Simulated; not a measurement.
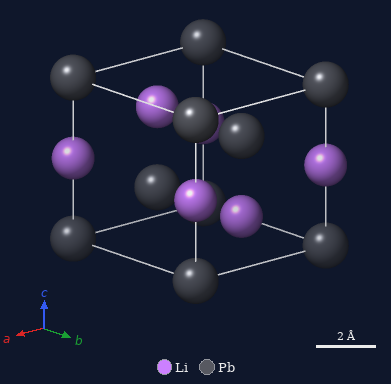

Crystal structure, spheres-only style, seen from a general direction. Thin lines show the conventional unit cell, with boundary atoms drawn in all their periodic places.

The lattice constants are a = 4.99 Å, b = 4.99 Å, c = 6.50 Å, α = 90.00°, β = 90.00°, γ = 120.00°.

The composition is LiPb.

Q: State the lattice type.

A: Rhombohedral (trigonal R) lattice; the crystal system is trigonal.

Q: Name the space group.

A: R-3m (No. 166), with Li on 3b and Pb on 3a.

The initial geometry was a structure as deposited in the Crystallography Open Database. The cell was then strained or its atoms displaced on purpose. An electronic-structure calculation with the program was run on it.

Timing: the PBEsol single point behind this (2 atoms in its input) needed 11 s of wall time on one thread of Arm Neoverse V1, with a peak memory of 0.38 GiB. The host was shared, so the time is rough. The program was a development build.
